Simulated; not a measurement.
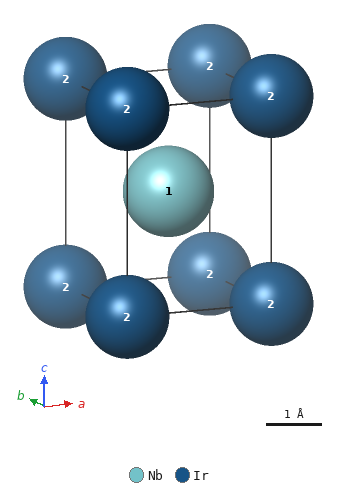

The input geometry (spheres-only view of the cell of the calculation, seen slightly off an axis; atoms are numbered from 1 in the order of the input).

Single-point calculation of NbIr

NbIr (P4/mmm, 2 atoms in the cell), computed with DFT PBE, scalar-relativistic, plane waves, norm-conserving potentials, no spin polarisation.

The structure derives from an entry of the Crystallography Open Database. It belongs to a series of runs on one base structure; here: input drawn at random. Figures and captions count atoms from 1; the log counts them from 0 in places.

## The program's output
```
Engine: dft, x86_64-unknown-linux-gnu
Pseudopotentials: kind: nc
Pseudopotential: Nb, nc, valence charge 13, recommended cutoff 1115.666836 eV (normal), Nb.nc.paw
Pseudopotential: Ir, nc, valence charge 17, recommended cutoff 925.187132 eV (normal), Ir.nc.paw
Functional definition: PBE
  parameter kappa = 0.804
  parameter beta = 0.06672455060314922
  exchange = pbe_x(kappa = kappa, mu = beta*pi^2/3)
  correlation = pbe_c(beta = beta)
Crystal: 2 atoms, lattice volume = 32.587 Å³
Basis set: ecut = 1115.666836 eV, 2773 PW (Γ), exchange–correlation on 64×64×90 points (8 copies of the dense FFT grid, shifted against one another)
Bands: 19, of which v1, the nominal top of the filled ones, is band 15 counted from 1 (14 counted from 0)
Symmetry: 16 space group operations
Space group: P4/mmm (ITA 123), of the structure as read, at distance tolerance 3.2e-5 Å
k-points: 30 of 144
Non-local potential: Nb, projectors of the file, l = 0: 2, l = 1: 2, l = 2: 2, l = 3: 1
Non-local potential: Ir, projectors of the file, l = 0: 2, l = 1: 2, l = 2: 2, l = 3: 2
Initial density: superposition of atomic densities (chi_scale 0.1, normalization cell, long waves kept (reshape's long-wave potential 0.00 eV rms))
Initial wavefunctions: pseudopotential atomic-orbital guess
Functional: x = pbe(κ = 0.804, μ = 0.2195149727645171), c = pbe(β = 0.06672455060314922)
SCF iter   1: F=—  HF=-5400.008934 eV  |F-HF|=—  |Δ(HF+E_count)|=         —  Δρ=8.09e-2  dr2=2.10e0  ethr=3.10e-3  ⟨swp⟩=5.7  Hψ=2684  notcnv=0
preconditioner: auto → none  [insulator: Δε(μ)=0.125 eV  Ē_g=5.660 eV  σ=0.136 eV  W_gap=0.69  n_scr=6 (ndim 8)  ℏωp=24.3 eV  f_vac=0.000  D(μ)=0.93/eV (n_scr^D=6)  ε∞_Penn≈19.5]
SCF iter   2: F=—  HF=-5399.819883 eV  |F-HF|=—  |Δ(HF+E_count)|=   1.89e-1  S|Δr|=    0.00e0  Δρ=6.57e-2  dr2=2.82e0  ethr=3.10e-3  ⟨swp⟩=2.9  Hψ=1383  notcnv=0  defer=5
SCF iter   3: F=—  HF=-5399.602944 eV  |F-HF|=—  |Δ(HF+E_count)|=   2.17e-1  S|Δr|=    0.00e0  Δρ=5.14e-2  dr2=1.58e0  ethr=3.10e-3  ⟨swp⟩=3.4  Hψ=1180  notcnv=0  defer=5
SCF iter   4: F=—  HF=-5399.436389 eV  |F-HF|=—  |Δ(HF+E_count)|=   1.67e-1  S|Δr|=    0.00e0  Δρ=2.19e-2  dr2=1.93e-1  ethr=3.10e-3  ⟨swp⟩=1.3  Hψ=785  notcnv=0  defer=6
SCF iter   5: F=—  HF=-5399.419546 eV  |F-HF|=—  |Δ(HF+E_count)|=   1.68e-2  S|Δr|=    0.00e0  Δρ=1.05e-2  dr2=6.33e-2  ethr=6.44e-4  ⟨swp⟩=1.0  Hψ=606  notcnv=0  defer=6
SCF iter   6: F=—  HF=-5399.411472 eV  |F-HF|=—  |Δ(HF+E_count)|=   8.07e-3  S|Δr|=    0.00e0  Δρ=4.32e-3  dr2=8.31e-3  ethr=2.11e-4  ⟨swp⟩=1.2  Hψ=569  notcnv=0  defer=6
SCF iter   7: F=—  HF=-5399.410033 eV  |F-HF|=—  |Δ(HF+E_count)|=   1.44e-3  S|Δr|=    0.00e0  Δρ=1.14e-3  dr2=2.98e-4  ethr=2.77e-5  ⟨swp⟩=2.0  Hψ=815  notcnv=0  defer=6
SCF iter   8: F=—  HF=-5399.409984 eV  |F-HF|=—  |Δ(HF+E_count)|=   4.91e-5  S|Δr|=    0.00e0  Δρ=3.44e-4  dr2=1.17e-5  ethr=9.94e-7  ⟨swp⟩=2.3  Hψ=984  notcnv=0  defer=6
SCF iter   9: F=—  HF=-5399.409985 eV  |F-HF|=—  |Δ(HF+E_count)|=   1.44e-6  S|Δr|=    0.00e0  Δρ=4.44e-5  dr2=6.23e-7  ethr=3.89e-8  ⟨swp⟩=2.3  Hψ=938  notcnv=0  defer=7
SCF iter  10: F=-5399.409985 eV  HF=-5399.409985 eV  |F-HF|=5.56e-8  |Δ(HF+E_count)|=   1.35e-7  S|Δr|=    0.00e0  Δρ=1.70e-5  dr2=6.55e-8  ethr=3.33e-10  ⟨swp⟩=8.2  Hψ=3137  notcnv=0
SCF 1 converged in 10 iterations: F = -5399.409985 eV  dr2 = 6.55e-8
```

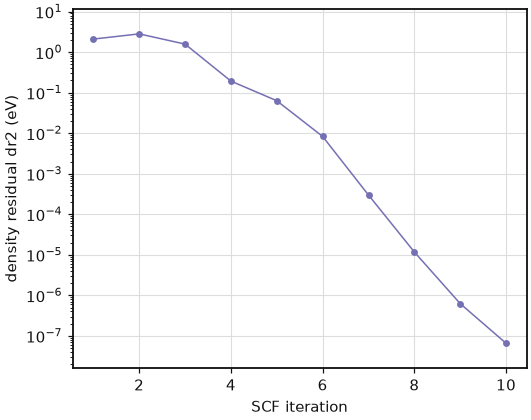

Convergence of the self-consistent field: density residual dr2 against the SCF iteration. The residual falls almost steadily, with no more than small rises.

```
SCF converged after 10 iterations
Stability not checked: this state was not tested for a lower state beside it, because cold or Methfessel-Paxton smearing, or corrected tetrahedra, fill the levels in a way that the test cannot read (fill_not_monotonic; see scf.lower_state_search)
Free energy (F): -5399.409985 eV
Harris-Foulkes:  -5399.409985 eV  (|F-HF|=5.56e-8)
Internal energy: -5399.412111 eV  (E = F + TS)
E sigma→0 (E₀):  -5399.410516 eV
Entropy (-TS):   0.002126 eV (1.063 meV/atom)
Fermi energy:    21.142461 eV
Step filling:    the computed levels leave a gap of 0.0641 eV = 0.5 smearing widths at the electron count; against every level under it full and every level over it empty, smearing changes F+E_penalty+E_count by +1.661 meV and its σ→0 estimate by +1.130 meV
--- Per-component energies (eV) ---
  E_band       = -182.482688
  E_kinetic    = 1362.886920
  E_local      = -2547.984849  (includes V_loc(G=0)·N_el)
  E_nonlocal   = 375.255394
  E_hartree    = 662.315188
  E_xc         = -1527.410778
  E_vxc        = -697.262552  (∫ρ·V_xc dr)
  E_ewald      = -3724.473986
  E_smearing   = 0.002126  (= −TS)
  E_closure    = 0.000000  (closes the sum)
  Σ components = -5399.409985   (vs F -5399.409985, Δ=0.00e0)
--- Forces (eV/Å), atoms counted from 1 ---
  atom   1  Nb     0.00000000    -0.00000000     0.00000000
  atom   2  Ir     0.00000000     0.00000000     0.00000000
  max |Σ_I F_I| component: 1.58e-30 eV/Å
--- Stress (GPa, compression-positive) ---
       -3.135190       0.000000       0.000000
        0.000000      -3.135190       0.000000
        0.000000       0.000000      -2.255152
  P = ⅓ Tr σ = -2.8418 GPa (-28.418 kbar)
--- Band table (eV; the first three rows and the last of 30) ---
  k-point 0: bands = ["-70.9604", "-33.8692", "-27.7915", "-27.6517", "-27.6517", "-9.9870", "-9.4580", "-9.4580", "12.7610", "15.4117", "15.8197", "18.8839", "18.8839", "20.1453", "20.7355", "22.4456", "24.6802", "25.2785", "25.2794"]
  k-point 1: bands = ["-70.9604", "-33.8720", "-27.7858", "-27.6513", "-27.6513", "-10.0303", "-9.4611", "-9.4611", "13.5757", "15.8966", "16.1393", "19.2368", "19.2368", "19.4829", "20.8382", "21.1640", "23.0117", "23.9601", "23.9601"]
  k-point 2: bands = ["-70.9604", "-33.8748", "-27.7801", "-27.6509", "-27.6509", "-10.0733", "-9.4642", "-9.4642", "14.7829", "16.5942", "16.6089", "18.7041", "19.1151", "19.7476", "19.7476", "20.9500", "21.9390", "22.7572", "22.7572"]
  k-point 29: bands = ["-70.9419", "-33.6783", "-27.8497", "-27.8497", "-27.7501", "-10.2121", "-10.2121", "-9.8574", "16.5741", "17.6260", "17.7160", "17.7160", "19.0036", "19.0036", "19.7832", "22.3373", "23.4163", "26.7123", "27.4129"]
```

This output came from the following input.

## The input
```yaml
crystal:
  lattice:
    - [2.8854779821, 0.0, 0.0]
    - [0.0, 2.8854779821, 0.0]
    - [0.0, 0.0, 3.913834777]
  atoms:
    - { symbol: Nb, position: [0.5, 0.5, 0.5] }
    - { symbol: Ir, position: [0.0, 0.0, 0.0] }
basis: {}
kpoints:
  mp_grid: { grid: [6, 6, 4] }
hamiltonian:
  xc: pbe
  pseudopotentials: { kind: nc }
scf:
  occupations: { method: methfessel_paxton, width: "0.01 Ry" }
  max_iter: 20
output:
  forces: true
  stress: true
  eigenvalues: true
```

Run as:
```bash
dft run input.yaml --threads 1 --pin off --max-ram 1331MiB --backend cpu --events-out ev --progress --plain --runs-dir out
```

## Results in brief

```csv
quantity,value
outcome,converged
space group (tolerance 0.01 Å),P4/mmm (123)
electrons treated,30
free energy,−5399.4100 eV
Fermi energy,21.142 eV
gap on the k-point mesh,none (metallic)
pressure,−2.84 GPa
largest force (length of the vector),under 0.001 eV/Å
hardware,"1 thread of an x86-64 CPU, shared host"
wall time,9.6 s
peak memory,0.32 GiB
```

## Notes

Spin–orbit coupling is left out, which matters for Ir.
